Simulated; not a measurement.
# CuSe$_{2}$: a changed input and its effect

System: CuSe$_{2}$ (Pnnm, 6 atoms in the cell).
Method of run 1: DFT, PBE, plane waves, PAW, spin-polarised.

The structure derives from an entry of the Crystallography Open Database. Text and figures count atoms from 1; the logs count them from 0 in places.

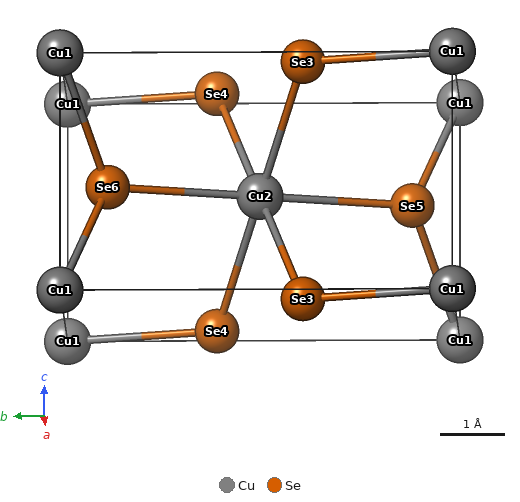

The structure as given in the input (ball-and-stick view of the cell of the calculation, seen at an oblique angle; atoms are numbered from 1 in the order of the input). An atom can appear more than once, as a periodic image. Near neighbours in the periodic cell (some may lie outside the picture): Cu has 6 Se at 2.55 to 2.56 Å; Se has 3 Cu at 2.55 to 2.56 Å and 1 Se at 2.37 Å.

The input, run 1:
```yaml
crystal:
  lattice:
    - [4.995724898196, 0.0, 6.336156487557e-33]
    - [0.0, 6.172789369338, 1.984545563974e-33]
    - [4.726697552581e-33, 1.20013805046e-33, 3.780938222281]
  atoms:
    - { symbol: Cu, position: [-8.634588575844e-20, -8.236092143149e-84, 2.886007683585e-34], spin: 2.0 }
    - { symbol: Cu, position: [0.5, 0.5, 0.5], spin: 2.0 }
    - { symbol: Se, position: [0.189609187582, 0.3844940267935, 2.179230291687e-34] }
    - { symbol: Se, position: [0.810390812418, 0.6155059732065, -1.418909157978e-34] }
    - { symbol: Se, position: [0.689609187582, 0.1155059732065, 0.5] }
    - { symbol: Se, position: [0.310390812418, 0.8844940267935, 0.5] }
basis:
  ecutwfc: 420
  ecutrho_ratio: 4
kpoints:
  mp_grid: { grid: [6, 4, 6] }
hamiltonian:
  xc: pbe
scf:
  occupations: { method: gaussian, width: 0.05 }
  convergence: { dr2_threshold: 1.0e-08 }
output:
  forces: true
  stress: true
magnetization:
  spin_polarized: true
```

Launched with:
```bash
dft run input.yaml --threads 4 --pin off --max-ram 8192MiB --backend cpu --events-out ev --progress --plain --runs-dir out
```

Hardware: 4 threads of Arm Neoverse V2, 24 GiB of memory available, shared host.

Output, shortened to warnings, some set-up lines, iterations and results (run 1):
```
Warning: output.stress: scf.convergence.dr2_threshold = 1e-8 eV is looser than the 6e-10 eV advised for a printed stress (1e-10 eV for each atom of the cell: 6). What an SCF threshold leaves in a stress goes as its square root, and in the free energy as the threshold itself, and one threshold admits the most on a small cell: of the crystals measured, under no hybrid functional and no lock of the …
WARN: the starting moments were not kept: the SCF closed with an absolute magnetisation of 5.9e-6 μB, where they sum to 4 μB in size (2 sites). That is at most 0.1 of that sum. Measured as dr2_m measures the in/out step, that magnetisation stands 3.7e-12 eV from none, at or under the dr2_threshold of 1.0e-8 eV: it is no larger than a step whose dr2_m would equal this threshold. The system may …
Basis set: ecut = 420 eV, 2293 PW (Γ), exchange–correlation on 72×90×54 points (8 copies of the dense FFT grid, shifted against one another)
Symmetry: 8 space group operations
k-points: 48 of 144
Initial density: superposition of atomic densities (chi_scale 0.1, normalization cell, long waves kept (reshape's long-wave potential 0.00 eV rms))
[...]
SCF iter   1: F=—  HF=-35126.092279 eV  |F-HF|=—  |Δ(HF+E_count)|=         —  Δρ=1.21e-1 (↑1.21e-1 ↓7.88e-2)  dr2=2.22e0  dr2_m=1.03e1  M=1.050 μB ∫|m|=1.163 μB  β_m=0.30  …
SCF iter   2: F=—  HF=-35126.538480 eV  |F-HF|=—  |Δ(HF+E_count)|=   4.46e-1  Δρ=8.21e-2 (↑8.21e-2 ↓8.13e-2)  dr2=8.28e-1  dr2_m=6.96e0  M=0.652 μB ∫|m|=0.762 μB  β_m=0.30  …
SCF iter   3: F=—  HF=-35126.812742 eV  |F-HF|=—  |Δ(HF+E_count)|=   2.74e-1  Δρ=6.51e-2 (↑6.51e-2 ↓5.47e-2)  dr2=5.31e-1  dr2_m=3.72e0  M=0.605 μB ∫|m|=0.700 μB  β_m=0.30  …
SCF iter   4: F=—  HF=-35126.860903 eV  |F-HF|=—  |Δ(HF+E_count)|=   4.82e-2  Δρ=4.58e-2 (↑4.58e-2 ↓4.10e-2)  dr2=3.66e-2  dr2_m=2.01e0  M=0.572 μB ∫|m|=0.650 μB  β_m=0.30  …
SCF iter   5: F=—  HF=-35126.971267 eV  |F-HF|=—  |Δ(HF+E_count)|=   1.10e-1  Δρ=3.63e-2 (↑3.17e-2 ↓3.63e-2)  dr2=2.46e-2  dr2_m=1.23e0  M=0.485 μB ∫|m|=0.550 μB  β_m=0.30  …
[... 10 lines ...]
SCF iter  16: F=—  HF=-35127.146301 eV  |F-HF|=—  |Δ(HF+E_count)|=   4.93e-7  Δρ=5.03e-6 (↑5.03e-6 ↓3.26e-6)  dr2=1.12e-7  dr2_m=3.85e-9  M=-0.000 μB ∫|m|=0.000 μB  β_m=0.94  …
SCF iter  17: F=—  HF=-35127.146301 eV  |F-HF|=—  |Δ(HF+E_count)|=   3.98e-8  Δρ=2.32e-6 (↑1.48e-6 ↓2.32e-6)  dr2=2.60e-8  dr2_m=6.13e-10  M=-0.000 μB ∫|m|=0.000 μB  β_m=0.97 …
SCF iter  18: F=—  HF=-35127.146301 eV  |F-HF|=—  |Δ(HF+E_count)|=   6.20e-9  Δρ=7.08e-7 (↑7.08e-7 ↓6.74e-7)  dr2=1.76e-9  dr2_m=1.36e-10  M=-0.000 μB ∫|m|=0.000 μB  β_m=0.99 …
SCF iter  19: F=-35127.146301 eV  HF=-35127.146301 eV  |F-HF|=2.91e-11  |Δ(HF+E_count)|=  9.53e-10  Δρ=1.16e-7 (↑1.03e-7 ↓1.16e-7)  dr2=3.34e-11  dr2_m=5.54e-12  M=-0.000 μB …
SCF 1 converged in 19 iterations: F = -35127.146301 eV  dr2 = 3.34e-11
WARN: the starting moments were not kept: the SCF closed with an absolute magnetisation of 5.9e-6 μB, where they sum to 4 μB in size (2 sites). That is at most 0.1 of that sum. Measured as dr2_m measures the in/out step, that magnetisation stands 3.7e-12 eV from none, at or under the dr2_threshold …
SCF converged after 19 iterations
Magnetization: -0.0000 μB (51.0000 up, 51.0000 down)
Absolute magnetization: 0.0000 μB (∫|ρ↑−ρ↓|, with the PAW one-centre terms)
Spin contamination: 0.0000 ħ² per cell (⟨S²⟩ above its minimum at these occupations)
Per-site moments (μB) at R_I (Å): [(-4.451108474589313e-7, 1.0505945323792896), (-4.4511084803523345e-7, 1.0505945323792896), (-5.86870944000827e-7, 0.9781088434216381), (-5.868709442647831e-7, 0.9781088434216381), (-5.868709443249076e-7, 0.9781088434216381), (-5.868709443997406e-7, …
Free energy (F): -35127.146301 eV
Harris-Foulkes:  -35127.146301 eV  (|F-HF|=2.91e-11)
Internal energy: -35127.141941 eV  (E = F + TS)
E sigma→0 (E₀):  -35127.144121 eV
Entropy (-TS):   -0.004360 eV (-0.727 meV/atom)
Fermi energy:    10.817869 eV
--- Per-component energies (eV) ---
  E_band       = -2343.445710
  E_kinetic    = 1070.033965
  E_local      = -19042.488233  (includes V_loc(G=0)·N_el)
  E_nonlocal   = -1590.012389
[...]
```

For run 2 the input was changed thus:
```diff
-  ecutwfc: 420
+  ecutwfc: "18.4 Ry"
+  xc_grid: 3
+  hubbard: { sites: [{ species: Cu, l: d, u_eff: 2.0 }], double_counting: fll }
-  convergence: { dr2_threshold: 1.0e-08 }
```

Predict how the results change.

The total energies belong to different models, so their difference says nothing on which is more stable or more accurate. The pressure goes from 2.04 to 2.46 GPa. The largest force goes from 0.015 to 0.128 eV/Å. The SCF takes 18 iterations against 19. The plane waves at Γ go from 2293 to 1047. On the same kind of shared host run 2 took about 0.5 times as long.

Output, shortened to warnings, some set-up lines, iterations and results (run 2):
```
Warning: basis.ecutwfc = 250.34475346308957 eV is below the records' recommended 420 eV, and the density's cutoff is lower with it unless basis.ecutrho_ratio is high enough to keep the records' density cutoff: compare with a run at a higher cutoff
Warning: basis.ecutrho_ratio = 4 (ecutrho = 1001.3790138523583 eV) is below the records' recommended 1680 eV
WARN: the starting moments were not kept: the SCF closed with an absolute magnetisation of 1.3e-5 μB, where they sum to 4 μB in size (2 sites). That is at most 0.1 of that sum. Measured as dr2_m measures the in/out step, that magnetisation stands 2.0e-11 eV from none, at or under the dr2_threshold of 1.0e-7 eV: it is no larger than a step whose dr2_m would equal this threshold. The system may …
Basis set: ecut = 250.34475346308957 eV, 1047 PW (Γ), exchange–correlation on 81×96×60 points (27 copies of the dense FFT grid, shifted against one another)
Symmetry: 8 space group operations
k-points: 48 of 144
Initial density: superposition of atomic densities (chi_scale 0.1, normalization cell, long waves kept (reshape's long-wave potential 0.00 eV rms))
[...]
SCF iter   1: F=—  HF=-35119.882948 eV  |F-HF|=—  |Δ(HF+E_count)|=         —  Δρ=1.27e-1 (↑1.27e-1 ↓8.16e-2)  dr2=2.29e0  dr2_m=1.12e1  M=0.925 μB ∫|m|=1.042 μB  β_m=0.30  …
SCF iter   2: F=—  HF=-35119.652106 eV  |F-HF|=—  |Δ(HF+E_count)|=   2.31e-1  Δρ=9.57e-2 (↑7.63e-2 ↓9.57e-2)  dr2=1.49e0  dr2_m=7.75e0  M=0.543 μB ∫|m|=0.627 μB  β_m=0.30  …
SCF iter   3: F=—  HF=-35120.002142 eV  |F-HF|=—  |Δ(HF+E_count)|=   3.50e-1  Δρ=7.12e-2 (↑5.58e-2 ↓7.12e-2)  dr2=1.03e0  dr2_m=4.21e0  M=0.455 μB ∫|m|=0.529 μB  β_m=0.30  …
SCF iter   4: F=—  HF=-35119.970360 eV  |F-HF|=—  |Δ(HF+E_count)|=   3.18e-2  Δρ=5.10e-2 (↑5.10e-2 ↓3.69e-2)  dr2=1.50e-1  dr2_m=2.05e0  M=0.483 μB ∫|m|=0.544 μB  β_m=0.30  …
SCF iter   5: F=—  HF=-35120.080572 eV  |F-HF|=—  |Δ(HF+E_count)|=   1.10e-1  Δρ=3.53e-2 (↑3.53e-2 ↓3.24e-2)  dr2=2.30e-2  dr2_m=1.22e0  M=0.388 μB ∫|m|=0.441 μB  β_m=0.30  …
[... 9 lines ...]
SCF iter  15: F=—  HF=-35120.263775 eV  |F-HF|=—  |Δ(HF+E_count)|=   2.16e-7  Δρ=7.70e-6 (↑7.70e-6 ↓6.97e-6)  dr2=3.05e-7  dr2_m=1.69e-9  M=0.000 μB ∫|m|=0.000 μB  β_m=0.87  …
SCF iter  16: F=-35120.263775 eV  HF=-35120.263775 eV  |F-HF|=1.16e-8  |Δ(HF+E_count)|=   2.77e-9  Δρ=4.94e-6 (↑3.47e-6 ↓4.94e-6)  dr2=6.19e-8  dr2_m=3.02e-9  M=-0.000 μB …
SCF iter  17: F=-35120.263775 eV  HF=-35120.263775 eV  |F-HF|=7.86e-10  |Δ(HF+E_count)|=   1.34e-8  Δρ=8.53e-7 (↑7.67e-7 ↓8.53e-7)  dr2=3.79e-9  dr2_m=2.05e-10  M=-0.000 μB …
SCF iter  18: F=-35120.263775 eV  HF=-35120.263775 eV  |F-HF|=6.55e-11  |Δ(HF+E_count)|=   1.78e-9  Δρ=1.83e-7 (↑1.83e-7 ↓1.73e-7)  dr2=1.08e-10  dr2_m=2.21e-11  M=-0.000 μB …
SCF 1 converged in 18 iterations: F = -35120.263775 eV  dr2 = 1.08e-10
WARN: the starting moments were not kept: the SCF closed with an absolute magnetisation of 1.3e-5 μB, where they sum to 4 μB in size (2 sites). That is at most 0.1 of that sum. Measured as dr2_m measures the in/out step, that magnetisation stands 2.0e-11 eV from none, at or under the dr2_threshold …
SCF converged after 18 iterations
Magnetization: -0.0000 μB (51.0000 up, 51.0000 down)
Absolute magnetization: 0.0000 μB (∫|ρ↑−ρ↓|, with the PAW one-centre terms)
Spin contamination: 0.0000 ħ² per cell (⟨S²⟩ above its minimum at these occupations)
Per-site moments (μB) at R_I (Å): [(-1.0588782187650657e-6, 1.0505945323792896), (-1.0588782189778213e-6, 1.0505945323792896), (-1.5301176824906952e-6, 0.9781088434216381), (-1.5301176824598147e-6, 0.9781088434216381), (-1.530117682443172e-6, 0.9781088434216381), (-1.5301176828730148e-6, …
Free energy (F): -35120.263775 eV
Harris-Foulkes:  -35120.263775 eV  (|F-HF|=6.55e-11)
Internal energy: -35120.259405 eV  (E = F + TS)
E sigma→0 (E₀):  -35120.261590 eV
Entropy (-TS):   -0.004370 eV (-0.728 meV/atom)
Fermi energy:    10.537285 eV
--- Per-component energies (eV) ---
  E_band       = -2409.811986
  E_kinetic    = 1079.655886
  E_local      = -19131.758852  (includes V_loc(G=0)·N_el)
  E_nonlocal   = -1463.108124
[...]
```

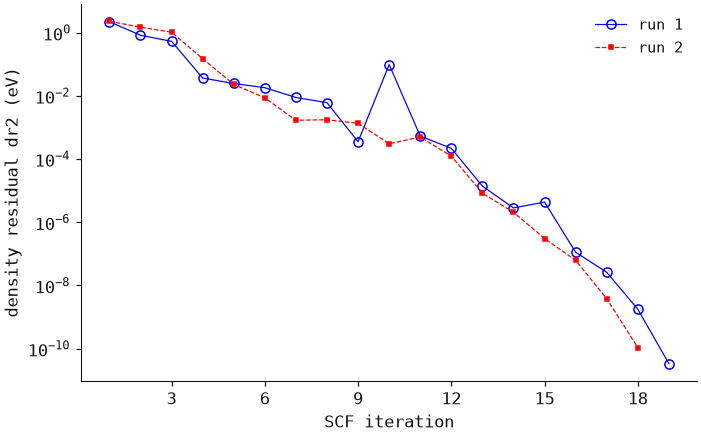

Convergence of the two runs: density residual dr2 against the SCF iteration. Run 1 takes 19 iterations in all, and run 2 takes 18.

The two runs side by side:

| quantity | run 1 | run 2 |
| --- | --- | --- |
| outcome | converged | converged |
| free energy per atom (eV) | −5854.5244 | −5853.3773 |
| energy per atom, smearing taken to zero (eV) | −5854.5240 | −5853.3769 |
| net moment of the cell (μB) | 0.00 | 0.00 |
| absolute moment of the cell (μB) | 0.00 | 0.00 |
| pressure (GPa) | 2.04 | 2.46 |
| largest force (eV/Å) | 0.015 | 0.128 |
| SCF iterations | 19 | 18 |
| irreducible k-points | 48 | 48 |
| plane waves at Γ | 2293 | 1047 |
| wall time (shared host) | 18 s | 9.2 s |

For run 1: Warnings: starting moments were lost or changed; the SCF threshold is looser than advised for the printed stress. For run 2: These settings are looser than, or depart from, a standard set-up, so the numbers are not reference values for this system. Warnings: the cutoff is below the recommended one; starting moments were lost or changed.
